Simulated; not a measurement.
# InSb: geometry relaxation

InSb (2 atoms in the cell), computed with DFT PBEsol, scalar-relativistic, plane waves, PAW, PAW set soft_1, no spin polarisation.

The structure derives from a Materials Project entry. Figures and captions count atoms from 1; the log counts them from 0 in places.

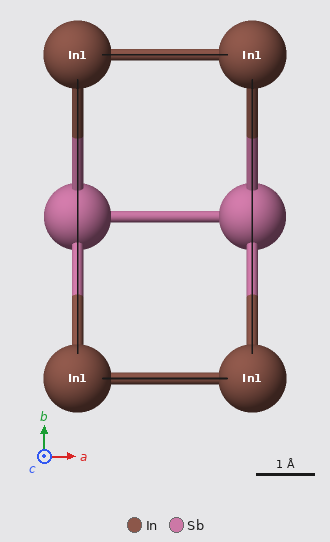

**Figure 1.** The input geometry (ball-and-stick view of the cell of the calculation, along the c axis; atoms are numbered from 1 in the order of the input). An atom can appear more than once, as a periodic image. Near neighbours in the periodic cell (some may lie outside the picture): In has 4 In at 3.02 to 3.20 Å and 4 Sb at 3.22 Å; Sb has 4 In at 3.22 Å and 4 Sb at 3.02 to 3.20 Å.

The input:
```yaml
crystal:
  lattice:
    - [3.0173528359, 0.0, 0.0]
    - [0.0, 5.5874241783, 0.0]
    - [0.0, 0.0, 3.1953196961]
  atoms:
    - { symbol: In, position: [0.0, 0.0, 0.8748044142] }
    - { symbol: Sb, position: [0.0, 0.5, 0.3751955858] }
basis:
  ecutwfc: 420
kpoints:
  mp_grid: { grid: [14, 8, 14] }
hamiltonian:
  xc: pbesol
  pseudopotentials: { kind: paw, paw: { folder: soft_1 } }
scf:
  occupations: { method: gaussian, width: 0.1 }
output:
  forces: true
  stress: true
  eigenvalues: true
  write_density: true
  write_potential: true
  elf: true
  volumetric_format: npy
relax:
  adjacent_minimum: "off"
  f_tol: 0.005
  max_steps: 80
  cell: { stress_tol: 0.05 }
```

Machine: 4 threads of Arm Neoverse V2, 24 GiB of memory available, shared host.

Launch command:
```bash
dft run input.yaml --threads 4 --pin off --max-ram 8192MiB --backend cpu --events-out ev --progress --plain --runs-dir out
```

Log:
```
Warning: [file] the record states the generating functional pbe (its physics header spells it `PBE`), which answers neither for hamiltonian.xc's functional nor for the pbesol family's — results may be inconsistent (PPs are generated against a specific XC)
Warning: [file] the record states the generating functional pbe (its physics header spells it `PBE`), which answers neither for hamiltonian.xc's functional nor for the pbesol family's — results may be inconsistent (PPs are generated against a specific XC)
Engine: dft, aarch64-unknown-linux-gnu
Pseudopotentials: kind: paw
Pseudopotential: In, paw, valence charge 13, recommended cutoff 420 eV (normal), [file]
Pseudopotential: Sb, paw, valence charge 15, recommended cutoff 420 eV (normal), [file]
Functional definition: PBEsol
  exchange = pbesol_x
  correlation = pbesol_c
Crystal: 2 atoms, lattice volume = 53.871 Å³
Basis set: ecut = 420 eV, 1043 PW (Γ), exchange–correlation on 48×80×48 points (8 copies of the dense FFT grid, shifted against one another)
Bands: 18, of which v1, the nominal top of the filled ones, is band 14 counted from 1 (13 counted from 0)
Symmetry: 4 space group operations
Space group: Pmm2 (ITA 25), of the structure as read, at distance tolerance 3.8e-5 Å
k-points: 320 of 1568 (time reversal used)
Non-local potential: In, projectors of the file, l = 0: 2, l = 1: 2, l = 2: 2, l = 3: 1
Non-local potential: Sb, projectors of the file, l = 0: 2, l = 1: 2, l = 2: 2, l = 3: 1
PAW form: soft (Blöchl's): semilocal exchange-correlation on the pseudo side does not see the compensation charge
PAW frozen core: In, regenerated for the run's functional, and the local potential with it (the file was generated under x = pbe(κ = 0.804, μ = 0.2195149727645171), c = pbe(β = 0.06672455060314922))
PAW frozen core: Sb, regenerated for the run's functional, and the local potential with it (the file was generated under x = pbe(κ = 0.804, μ = 0.2195149727645171), c = pbe(β = 0.06672455060314922))
PAW one-centre angular grid: In, 590 points (default); XC on 64 Gauss nodes
PAW one-centre angular grid: Sb, 590 points (default); XC on 64 Gauss nodes
Initial density: superposition of atomic densities (chi_scale 0.1, normalization cell, long waves kept (reshape's long-wave potential 0.02 eV rms))
Initial wavefunctions: pseudopotential atomic-orbital guess
Functional: x = pbesol(κ = 0.804, μ = 0.12345679012345678), c = pbesol(β = 0.046)
SCF iter   1: F=—  HF=-11933.793342 eV  |F-HF|=—  |Δ(HF+E_count)|=         —  Δρ=2.21e-2  dr2=9.91e-1  ethr=3.10e-3  ⟨swp⟩=6.0  Hψ=29326  notcnv=0
preconditioner: auto → Kerker (q_TF=auto, 2.446 Å⁻¹)  [metal: Δε(μ)=0.010 eV  Ē_g=14.214 eV  σ=0.100 eV  W_gap=0.06  n_scr=16 (ndim 8)  ℏωp=21.5 eV  f_vac=0.000  D(μ)=1.01/eV (n_scr^D=2)]
SCF iter   2: F=—  HF=-11933.643229 eV  |F-HF|=—  |Δ(HF+E_count)|=   1.50e-1  Δρ=1.37e-2  dr2=4.24e-1  ethr=3.10e-3  ⟨swp⟩=2.0  Hψ=9086  notcnv=0  defer=31
SCF iter   3: F=—  HF=-11933.542843 eV  |F-HF|=—  |Δ(HF+E_count)|=   1.00e-1  Δρ=1.91e-3  dr2=6.29e-3  ethr=1.51e-3  ⟨swp⟩=2.6  Hψ=7918  notcnv=0  defer=45
SCF iter   4: F=—  HF=-11933.542622 eV  |F-HF|=—  |Δ(HF+E_count)|=   2.21e-4  Δρ=9.98e-4  dr2=8.26e-4  ethr=2.25e-5  ⟨swp⟩=1.9  Hψ=8828  notcnv=0  defer=47
SCF iter   5: F=—  HF=-11933.542547 eV  |F-HF|=—  |Δ(HF+E_count)|=   7.59e-5  Δρ=2.74e-4  dr2=9.78e-5  ethr=2.95e-6  ⟨swp⟩=2.1  Hψ=7637  notcnv=0  defer=47
SCF iter   6: F=—  HF=-11933.542534 eV  |F-HF|=—  |Δ(HF+E_count)|=   1.28e-5  Δρ=7.27e-5  dr2=3.20e-6  ethr=3.49e-7  ⟨swp⟩=2.5  Hψ=8736  notcnv=0  defer=47
SCF iter   7: F=—  HF=-11933.542533 eV  |F-HF|=—  |Δ(HF+E_count)|=   6.59e-7  Δρ=2.03e-5  dr2=2.32e-7  ethr=1.14e-8  ⟨swp⟩=2.0  Hψ=8666  notcnv=0  defer=47
SCF iter   8: F=-11933.542533 eV  HF=-11933.542533 eV  |F-HF|=1.34e-9  |Δ(HF+E_count)|=   2.43e-8  Δρ=4.14e-6  dr2=1.18e-8  ethr=3.57e-10  ⟨swp⟩=10.9  Hψ=42169  notcnv=0
SCF 1 converged in 8 iterations: F = -11933.542533 eV  dr2 = 1.18e-8
  greatest PAW one-centre occupation: 0.996 electrons in one spin orbital (limit 2), on the Sb atom at site 1 (counted from 0), in its partial waves of l = 2
relax step   1: F+E_penalty+E_count = -11933.54253306 eV  Δ(F+E_penalty+E_count) = +0.000e0 eV  max|allowed force component| = 3.356e-4 eV/Å  Δτ_max = 0.0000 Å  P = +0.006 GPa  Ω = 53.871 Å³  (8 SCF iters, dr2 threshold 1.00e-7 eV, accepted)
Initial density: handed on by an earlier stage of this run
Initial wavefunctions: pseudopotential atomic-orbital guess (no wavefunctions were taken with the density)
iter 1 solved again at ethr=2.11e-7 eV; its pass at ethr=3.10e-3 eV (dr2=5.92e-5 eV) is discarded
SCF iter   1: F=—  HF=-11933.542533 eV  |F-HF|=—  |Δ(HF+E_count)|=         —  Δρ=4.30e-6  dr2=1.27e-8  ethr=2.11e-7  ⟨swp⟩=3.2  Hψ=46346  notcnv=0
eigensolver tolerance schedule: the retry pair's looser diagonalisation over-reported the residual by 4672.08 of it (diagonalisation noise at 0.47 of the residual, at the tolerance the schedule requests for it); recorded, not acted on — ethr = c·dr2/N_el stays at c = 1.0e-1
preconditioner: auto → Kerker (q_TF=auto, 2.446 Å⁻¹)  [metal: Δε(μ)=0.007 eV  Ē_g=13.985 eV  σ=0.100 eV  W_gap=0.04  n_scr=16 (ndim 8)  ℏωp=21.5 eV  f_vac=0.000  D(μ)=1.23/eV (n_scr^D=4)]
SCF iter   2: F=—  HF=-11933.542533 eV  |F-HF|=—  |Δ(HF+E_count)|=   2.99e-7  Δρ=2.84e-6  dr2=5.50e-9  ethr=4.52e-11  ⟨swp⟩=3.1  Hψ=12646  notcnv=0
SCF iter   3: F=—  HF=-11933.542533 eV  |F-HF|=—  |Δ(HF+E_count)|=  7.31e-10  Δρ=1.24e-6  dr2=8.57e-10  ethr=1.96e-11  ⟨swp⟩=2.3  Hψ=10242  notcnv=0
SCF iter   4: F=—  HF=-11933.542533 eV  |F-HF|=—  |Δ(HF+E_count)|=  1.51e-10  Δρ=5.05e-7  dr2=1.03e-10  ethr=3.06e-12  ⟨swp⟩=2.6  Hψ=10281  notcnv=0
SCF iter   5: F=-11933.542533 eV  HF=-11933.542533 eV  |F-HF|=1.09e-11  |Δ(HF+E_count)|=  4.18e-11  Δρ=1.43e-7  dr2=8.65e-12  ethr=1.00e-12  ⟨swp⟩=5.1  Hψ=29626  notcnv=0
SCF 2 converged in 5 iterations: F = -11933.542533 eV  dr2 = 8.65e-12
relax step   2: F+E_penalty+E_count = -11933.54253307 eV  Δ(F+E_penalty+E_count) = -2.328e-9 eV  max|allowed force component| = 3.355e-4 eV/Å  Δτ_max = 0.0000 Å  P = +0.006 GPa  Ω = 53.871 Å³  stress off target by 2.11e-2 GPa  SCF on the basis re-selected at this cell (its energy is not comparable with the rows above)  (5 SCF iters)
```

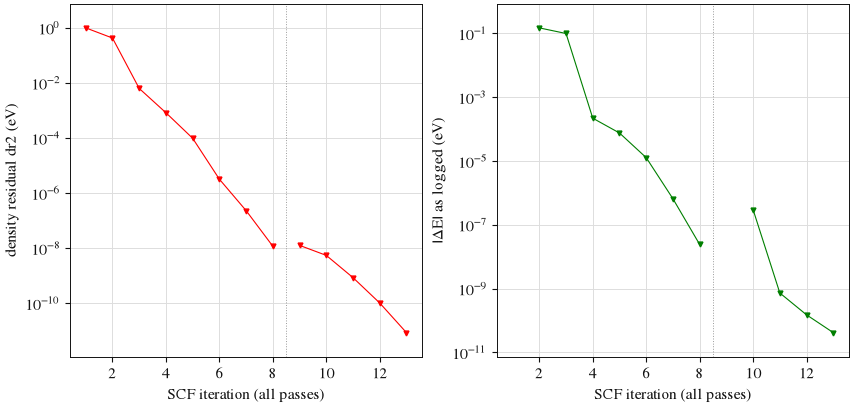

**Figure 2.** Convergence of the self-consistent field: density residual dr2 and size of the energy change against the SCF iteration. The dotted lines part the SCF passes of the relaxation: geometry steps, rejected trials and re-solves on a re-selected basis. The passes take 8 and 5 iterations.

```
basis re-selected at this cell: Δ(F+E_penalty+E_count) = -2.328e-9 eV, ΔP = +0.000 GPa vs the last step (what re-selecting the basis moved, of the pressure what is left beyond the Pulay correction that the steps carried, after the strain that the cell walked since its last selection, with what the two solves' SCF thresholds leave and, on support functions, any second-order correction that the steps lacked; it is no measure of the basis error at this ecutwfc). This SCF's stress stands 2.11e-2 GPa from its target on what of the cell is left free (relax.cell.stress_tol is 5.00e-2 GPa) and its largest allowed force component is 3.36e-4 eV/Å (relax.f_tol is 5.00e-3 eV/Å): within both
SCF converged after 5 iterations
Free energy (F): -11933.542533 eV
Harris-Foulkes:  -11933.542533 eV  (|F-HF|=1.09e-11)
Internal energy: -11933.536369 eV  (E = F + TS)
E sigma→0 (E₀):  -11933.539451 eV
Entropy (-TS):   -0.006164 eV (-3.082 meV/atom)
Fermi energy:    10.605499 eV
--- Per-component energies (eV) ---
  E_band       = -174.778120
  E_kinetic    = 380.683327
  E_local      = -2520.727395  (includes V_loc(G=0)·N_el)
  E_nonlocal   = 719.157661
  E_hartree    = 1029.032792
  E_xc         = -241.088600
  E_vxc        = -181.789249  (∫ρ·V_xc dr)
  E_paw        = -8602.942131  (= ΣΔE_a)
  E_vpaw       = -630.168191  (= ΣTr[D̂ρ^β])
  E_aug_tail   = 0.000283  (compensation charges beyond the density's cutoff)
  E_ewald      = -2698.220064
  E_core_change = 0.567759  (= ΣΔE_core)
  E_smearing   = -0.006164  (= −TS)
  E_closure    = -0.000000  (closes the sum)
  Σ components = -11933.542533   (vs F -11933.542533, Δ=0.00e0)
--- Forces (eV/Å), atoms counted from 1 ---
  atom   1  In     0.00000000     0.00000000     0.00033555
  atom   2  Sb     0.00000000     0.00000000    -0.00033555
  max |Σ_I F_I| component: 1.86e-9 eV/Å
--- Stress (GPa, compression-positive) ---
       -0.001483       0.000000       0.000000
        0.000000      -0.001669       0.000000
        0.000000       0.000000       0.021140
  P = ⅓ Tr σ = 0.0060 GPa (0.060 kbar)
--- Band table (eV; the first three rows and the last of 320) ---
  k-point 0: bands = ["-18.5489", "-18.4291", "-18.3789", "-18.3610", "-18.3516", "-4.1843", "-3.9880", "-3.7110", "-3.6001", "-3.5334", "-1.3243", "4.3447", "5.8508", "13.3145", "15.0889", "17.4991", "17.7508", "18.7111"]
  k-point 1: bands = ["-18.5455", "-18.4263", "-18.3809", "-18.3626", "-18.3514", "-4.1739", "-3.9756", "-3.7222", "-3.5994", "-3.5398", "-1.2533", "4.4071", "5.9398", "12.4914", "15.1624", "17.4747", "17.7585", "18.4625"]
  k-point 2: bands = ["-18.5368", "-18.4177", "-18.3863", "-18.3670", "-18.3510", "-4.1485", "-3.9374", "-3.7534", "-3.5974", "-3.5578", "-1.0410", "4.5907", "6.2042", "10.9534", "15.3784", "16.1659", "16.5912", "19.4410"]
  k-point 319: bands = ["-18.4647", "-18.4148", "-18.4109", "-18.3461", "-18.2846", "-3.9768", "-3.8840", "-3.8499", "-3.6555", "-3.3369", "4.4419", "7.4632", "7.5439", "9.0484", "9.8953", "10.7127", "13.2697", "14.3144"]
--- Relaxed structure (1 steps of the walk, 1 accepted, 1 SCFs on fresh bases) ---
  F+E_penalty+E_count = -11933.54253307 eV   max|allowed force component| = 3.355e-4 eV/Å   (the final SCF, on the basis selected at the relaxed cell)
  cell:  # Å, volume = 53.8706 Å³
    - [3.0173528359, 0.0, 0.0]
    - [0.0, 5.5874241783, 0.0]
    - [0.0, 0.0, 3.1953196961]
  atoms:
    - { symbol: In, position: [0.0, 0.0, 0.8748044142] }
    - { symbol: Sb, position: [0.0, 0.5, 0.3751955858] }
```

Trajectory as extended XYZ (Å, eV, eV/Å), 2 frames, from step=1 to step=2:
```
2
Lattice="3.0174 0.0000 0.0000 0.0000 5.5874 0.0000 0.0000 0.0000 3.1953" Properties=species:S:1:pos:R:3:forces:R:3 step=1 energy=-11933.54253 pressure_GPa=0.01
In    0.0000    0.0000    2.7953    0.0000   0.0000   0.0003
Sb    0.0000    2.7937    1.1989    0.0000   0.0000  -0.0003
2
Lattice="3.0174 0.0000 0.0000 0.0000 5.5874 0.0000 0.0000 0.0000 3.1953" Properties=species:S:1:pos:R:3:forces:R:3 step=2 energy=-11933.54253 pressure_GPa=0.01
In    0.0000    0.0000    2.7953    0.0000   0.0000   0.0003
Sb    0.0000    2.7937    1.1989    0.0000   0.0000  -0.0003
```

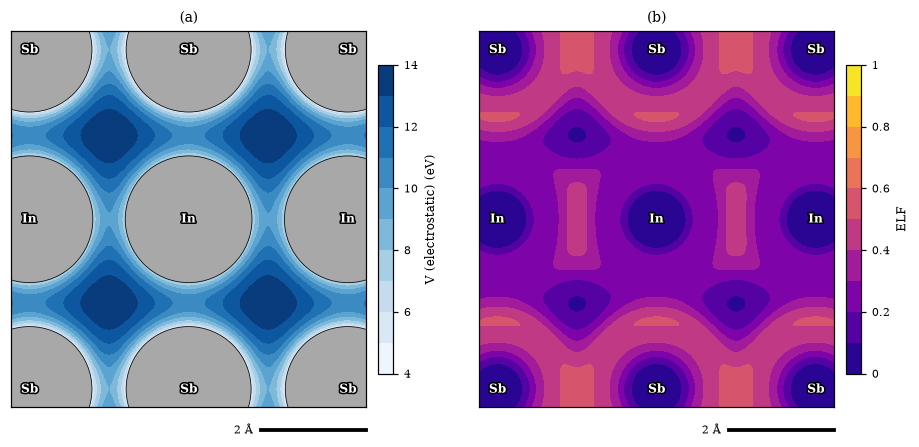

**Figure 3.** (a) electrostatic potential energy of an electron; (b) ELF on the (011) plane of the conventional cell. Grey discs, where drawn, cover atomic cores. Atoms in the plane: In and Sb. In–In (3.02 Å): the ELF is about 0.45 at the midpoint, as expected for metallic bonding. Sb–Sb (3.02 Å): the ELF is about 0.55 at the midpoint (metallic bonding. Outside the cores the potential energy rises away from the atoms and is highest about 2.2 Å from the nearest atoms; outside the discs it spans about 9 eV, and its zero is arbitrary. In a PAW calculation such maps are meaningful between the atoms, not at the nuclei.

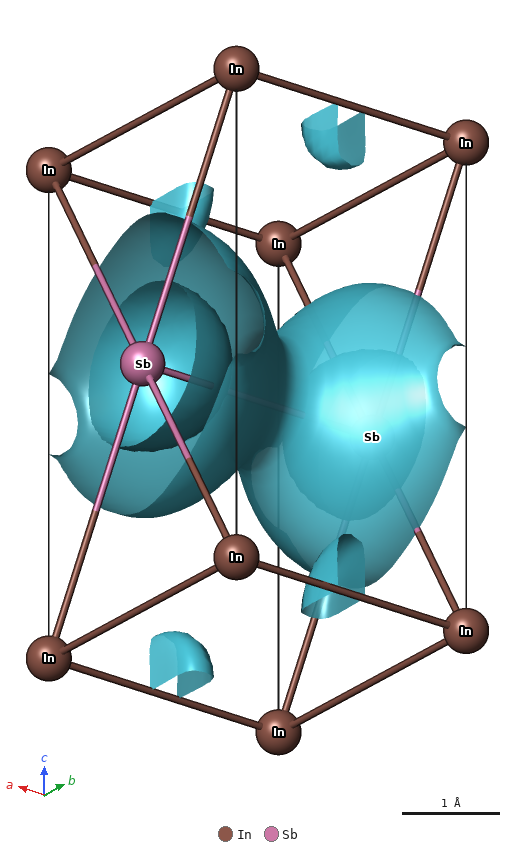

**Figure 4.** Isosurface of the electron localisation function at 0.4 (cyan), seen at an oblique angle. Core shells and regions of very low density are left out. Sticks mark near contacts. The outline is the cell set on symmetry axes. Values along the shortest contacts: In–In (3.02 Å): the ELF is about 0.45 at the midpoint (metallic bonding. Sb–Sb (3.02 Å): the ELF is about 0.55 at the midpoint, which marks nearly free electrons, as in a simple metal.

Results in brief:

```json
{"quantity": "outcome", "value": "converged"}
{"quantity": "space group (tolerance 0.01 Å)", "value": "Pmmm (47)"}
{"quantity": "electrons treated", "value": "28"}
{"quantity": "free energy", "value": "−11933.5425 eV"}
{"quantity": "Fermi energy", "value": "10.605 eV"}
{"quantity": "gap on the k-point mesh", "value": "none (metallic)"}
{"quantity": "pressure", "value": "0.01 GPa"}
{"quantity": "final volume", "value": "53.87 Å³"}
{"quantity": "largest force (length of the vector) at the end", "value": "under 0.001 eV/Å"}
{"quantity": "final cell", "value": "a = 3.017 Å, b = 5.587 Å, c = 3.195 Å, α = 90.00°, β = 90.00°, γ = 90.00°"}
{"quantity": "wall time", "value": "16 s (CPU time 62 s)"}
{"quantity": "peak memory", "value": "0.63 GiB"}
```

Remarks:

Warnings of the run: the PAW datasets were made with another functional.
